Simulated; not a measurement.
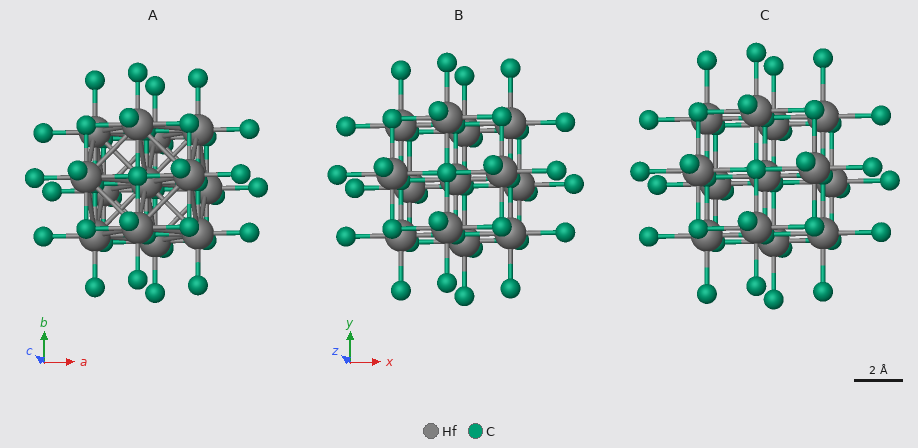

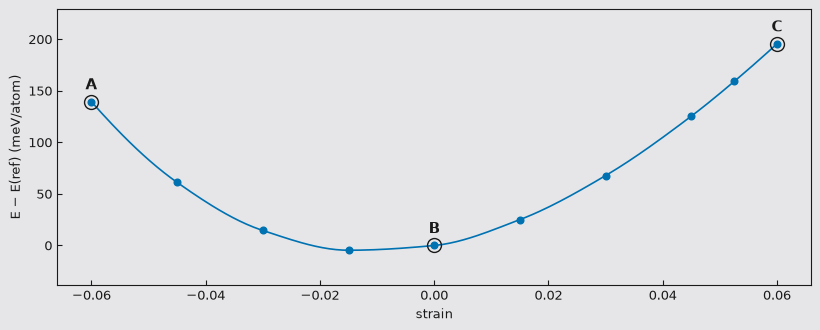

Crystalline HfC (Fm-3m): the cell is strained equally along x and y, with the atoms kept at their fractional coordinates. x, y and z are the Cartesian axes of the input. The lettered frames are marked on the plot. The picture is a ball-and-stick view of the conventional cell (4 times the calculation's cell), seen along the c axis, with a slight tilt. Lengths and directions refer to the drawn axes.

Computed with an electronic-structure code, DFT PBEsol, scalar-relativistic, plane waves, PAW. Settings: plane-wave cutoff 420 eV; k-point mesh 18 × 18 × 18; occupations gaussian; smearing width 0.15 eV; no spin polarisation. Energies (free energies at the smearing named) are counted from the cell as listed in its source, which wasn't relaxed.

What does the scan show?

Answer. Of the computed points the lowest is at the strain −0.015, −4.6 meV/atom. The end points stand at 139.4 meV/atom (−0.06) and 195.6 meV/atom (0.06). The unrelaxed reference is under a pressure of −6.5 GPa, which tilts the curve. The distortion takes the space group from Fm-3m to I4/mmm. At the strain −0.06 the cell of the drawing goes a 4.650 → 4.371 Å, b 4.650 → 4.371 Å.

Time and hardware: 10 of the runs behind this (PBEsol single point; inputs of 2 atoms) needed 8.2 to 17 s of wall time each (median 12 s), on one thread of Arm Neoverse V1. Launch command: `dft run input.yaml --threads 1 --pin off --max-ram 2560MiB --backend cpu --events-out ev --progress --plain --runs-dir out`. The hosts were shared, so the times are rough. The program was a development build.
